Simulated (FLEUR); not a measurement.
**Energy of Hf along an even scaling of the cell**

System: Hf (Im-3m, 1 atom in the cell).
Method: Kohn-Sham DFT of a periodic cell, r2SCAN, all-electron, no spin polarisation (FLEUR MaX-R8.1 (later development tree)).

The 5 runs differ only in the geometry, by an even scaling of the cell at fixed fractional positions. The structure derives from an entry of the Crystallography Open Database.

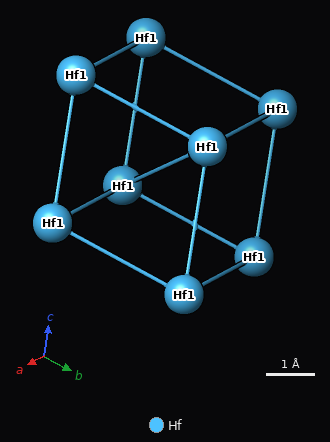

Figure 1. The structure of run 3 (ball-and-stick view of the cell of the calculation, seen slightly off an axis; atoms are numbered from 1 in the order of the input).

**Input of run 3**
```
<?xml version="1.0" encoding="UTF-8" standalone="no"?>
<fleurInput fleurInputVersion="0.39">
   <comment>
      Hf                                                                                                  
   </comment>
   <calculationSetup>
      <cutoffs Kmax="4.1" Gmax="12.7" GmaxXC="12.7" numbands="0"/>
      <scfLoop itmax="60" minDistance="0.00001" maxIterBroyd="15" imix="Anderson" alpha="0.05" precondParam="0.0" spinf="2.0" sdNocoIR="T"/>
      <coreElectrons ctail="F" frcor="F" kcrel="0" coretail_lmax="0"/>
      <xcFunctional name="LibXC" relativisticCorrections="F">
         <LibXCName exchange="mgga_x_r2scan" correlation="mgga_c_r2scan"/>
         <AuxGGA exchange="117" correlation="130"/>
      </xcFunctional>
      <magnetism jspins="1"/>
      <soc l_soc="F" theta="0.0" phi="0.0" spav="F"/>
      <expertModes spex="0" secvar="F"/>
      <geometryOptimization l_f="F" forcealpha="1.0" forcemix="BFGS" epsdisp="0.00001" epsforce="0.00001"/>
      <ldaU l_linMix="F" mixParam="0.05" spinf="1.0"/>
   </calculationSetup>
   <cell>
      <bzIntegration valenceElectrons="26.0" mode="hist" fermiSmearingEnergy="0.00183747">
         <kPointListSelection listName="default-1"/>
         <!-- k-points included here -->
         <xi:include xmlns:xi="http://www.w3.org/2001/XInclude" href="kpts.xml"> </xi:include>
      </bzIntegration>
      <!-- symmetry operations included here -->
      <xi:include xmlns:xi="http://www.w3.org/2001/XInclude" href="sym.xml"> </xi:include>
      <bulkLattice scale="1.0">
         <bravaisMatrix>
            <row-1>   -3.4109556549029998     3.4109556549029998     3.4109556549029998</row-1>
            <row-2>    3.4109556549029998    -3.4109556549029998     3.4109556549029998</row-2>
            <row-3>    3.4109556549029998     3.4109556549029998    -3.4109556549029998</row-3>
         </bravaisMatrix>
      </bulkLattice>
   </cell>
   <atomSpecies>
      <species name="Hafnium (Hf)" element="Hf" atomicNumber="72">
         <mtSphere radius="2.66" gridPoints="879" logIncrement="0.015"/>
         <atomicCutoffs lmax="11" lnonsphr="8"/>
         <electronConfig flipSpins="F">
            <coreConfig>(1s1/2) (2s1/2) (2p1/2) (2p3/2) (3s1/2) (3p1/2) (3p3/2) (4s1/2) (3d3/2) (3d5/2) (4p1/2) (4p3/2) (4d3/2) (4d5/2)</coreConfig>
            <valenceConfig>(5s1/2) (5p1/2) (5p3/2) (6s1/2) (4f5/2) (4f7/2) (5d3/2) (5d5/2)</valenceConfig>
            <stateOccupation state="(5d3/2)" spinUp="0.400000" spinDown="0.400000"/>
            <stateOccupation state="(5d5/2)" spinUp="0.600000" spinDown="0.600000"/>
         </electronConfig>
         <energyParameters s="6" p="6" d="5" f="4"/>
         <lo type="SCLO" l="0" n="5" eDeriv="0"/>
         <lo type="SCLO" l="1" n="5" eDeriv="0"/>
         <lo type="SCLO" l="2" n="5" eDeriv="2"/>
         <lo type="SCLO" l="3" n="4" eDeriv="2"/>
      </species>
   </atomSpecies>
   <atomGroups>
      <atomGroup species="Hafnium (Hf)">
         <relPos label="                   1">.0000000000 .0000000000 .0000000000</relPos>
         <force calculate="T" relaxXYZ="TTT"/>
      </atomGroup>
   </atomGroups>
   <output dos="F" band="F" slice="F">
      <checks vchk="F" cdinf="F"/>
      <bandDOS minEnergy="-.5*Htr" maxEnergy="0.5*Htr" sigma="0.015" storeEVData="T"/>
      <vacuumDOS vacdos="F" integ="F" star="F" nstars="0" locx1="0.0" locy1="0.0" locx2="0.0" locy2="0.0" nstm="0" tworkf="0.0"/>
      <unfoldingBand unfoldBand="F" supercellX="1" supercellY="1" supercellZ="1"/>
      <plotting iplot="0" polar="F">
         <plot TwoD="T" vec1="  1.0  0.0  0.0" vec2="  0.0  1.0  0.0" vec3="  0.0  0.0  1.0" zero="  0.0  0.0  0.0" file="plot"/>
      </plotting>
      <chargeDensitySlicing numkpt="0" minEigenval="0.0" maxEigenval="0.0" nnne="0" pallst="F"/>
      <specialOutput eonly="F"/>
      <moessbauerParams electricFieldGradient="T" isomerShift="T" coreHyperfine="T" valenceHyperfine="T"/>
      <magneticCircularDichroism mcd="F" energyLo="-10.0" energyUp="0.0"/>
   </output>
  <!-- We include the file relax.xml here to enable relaxations (see documentation) -->
  <xi:include xmlns:xi="http://www.w3.org/2001/XInclude" href="relax.xml"> <xi:fallback/> </xi:include>
</fleurInput>
```

Lattice vectors (Å) and fractional positions of run 3:
```
  -1.805000    1.805000    1.805000
   1.805000   -1.805000    1.805000
   1.805000    1.805000   -1.805000
Hf  0.000000  0.000000  0.000000
```

Run 4 has the same physical settings and fractional positions; its lattice vectors (Å) are:
```
  -1.828753    1.828753    1.828753
   1.828753   -1.828753    1.828753
   1.828753    1.828753   -1.828753
```

**Results, with one run withheld**

```csv
run,volume per atom (Å³),"free energy per atom, from the lowest run given (meV)"
1,22.112,0.00
2,22.582,2.53
3,23.523,24.71
4,24.464,?
5,24.934,94.30
```

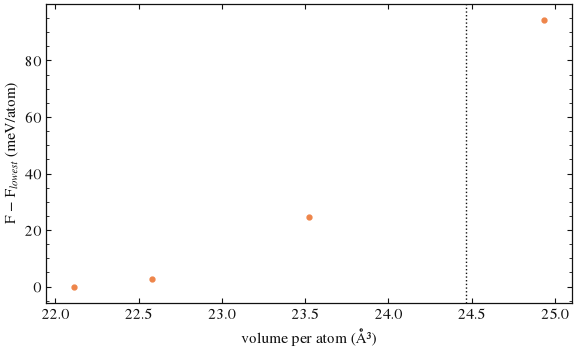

Figure 2. Free energy per atom of the runs given; the dotted line marks run 4.

Fit the runs given and predict run 4.

A quadratic polynomial in V^(−2/3) (the Birch–Murnaghan form), fitted to the 4 runs given, misses them by at most 0.12 meV per atom. With x = V^(−2/3) − 0.12277 Å⁻², it reads F = 15.968 − 8150 x + 1.0401e+06 x² (meV per atom). At run 4 it gives 66.99 meV per atom, and the run itself gives 66.75. The fit has its minimum at 22.177 Å³ per atom, where V d²F/dV² gives 107 GPa: the bulk modulus at this level, since symmetry fixes the shape and the positions.

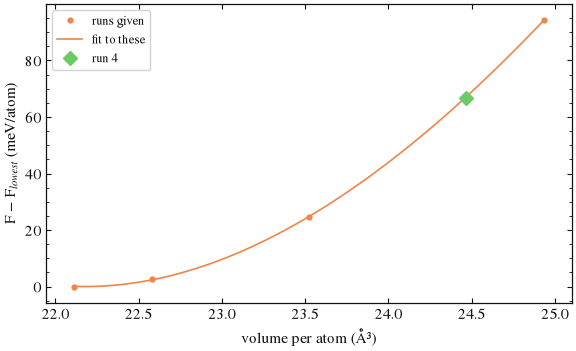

Figure 3. The fit and the withheld run.

**End of the output (run 4)**
```
[...]
The functional 'Perdew, Burke & Ernzerhof' is a correlation functional, it belongs to the 'GGA' family and is defined in the reference(s):
[1] J. P. Perdew, K. Burke, and M. Ernzerhof.,  Phys. Rev. Lett. 77, 3865 (1996)
[2] J. P. Perdew, K. Burke, and M. Ernzerhof.,  Phys. Rev. Lett. 78, 1396 (1997)
 Using same functional for VXC and EXC

 Iteration:    12   Distance:       0.00046234 me/bohr^3
The functional 'Hammer, Hansen, and Norskov' is an exchange functional, it belongs to the 'GGA' family and is defined in the reference(s):
[1] B. Hammer, L. B. Hansen, and J. K. Nørskov.,  Phys. Rev. B 59, 7413 (1999)
The functional 'Perdew, Burke & Ernzerhof' is a correlation functional, it belongs to the 'GGA' family and is defined in the reference(s):
[1] J. P. Perdew, K. Burke, and M. Ernzerhof.,  Phys. Rev. Lett. 77, 3865 (1996)
[2] J. P. Perdew, K. Burke, and M. Ernzerhof.,  Phys. Rev. Lett. 78, 1396 (1997)
 Using same functional for VXC and EXC

 Iteration:    13   Distance:       0.00037044 me/bohr^3
The functional 'Hammer, Hansen, and Norskov' is an exchange functional, it belongs to the 'GGA' family and is defined in the reference(s):
[1] B. Hammer, L. B. Hansen, and J. K. Nørskov.,  Phys. Rev. B 59, 7413 (1999)
The functional 'Perdew, Burke & Ernzerhof' is a correlation functional, it belongs to the 'GGA' family and is defined in the reference(s):
[1] J. P. Perdew, K. Burke, and M. Ernzerhof.,  Phys. Rev. Lett. 77, 3865 (1996)
[2] J. P. Perdew, K. Burke, and M. Ernzerhof.,  Phys. Rev. Lett. 78, 1396 (1997)
 Using same functional for VXC and EXC

 Iteration:    14   Distance:       0.00003458 me/bohr^3
The functional 'Hammer, Hansen, and Norskov' is an exchange functional, it belongs to the 'GGA' family and is defined in the reference(s):
[1] B. Hammer, L. B. Hansen, and J. K. Nørskov.,  Phys. Rev. B 59, 7413 (1999)
The functional 'Perdew, Burke & Ernzerhof' is a correlation functional, it belongs to the 'GGA' family and is defined in the reference(s):
[1] J. P. Perdew, K. Burke, and M. Ernzerhof.,  Phys. Rev. Lett. 77, 3865 (1996)
[2] J. P. Perdew, K. Burke, and M. Ernzerhof.,  Phys. Rev. Lett. 78, 1396 (1997)
 Using same functional for VXC and EXC

 Iteration:    15   Distance:       0.00000606 me/bohr^3

 ********************************************************************
 Run finished successfully
 Stop message:
   all done
 ********************************************************************
```

Notes: Spin–orbit coupling is left out, which matters for Hf.

Wall-clock times: r2SCAN equation of state (4 runs), 17 to 19 s each; r2SCAN band structure, 20 s. They ran on one thread of Arm Neoverse V2. Launch command of the longest: `inpgen -f crystal.txt -profile fastHighL; fleur_MPI; fleur_MPI (bands)`. This isn't a like-for-like benchmark. The hosts were shared with other jobs, which can slow a run.
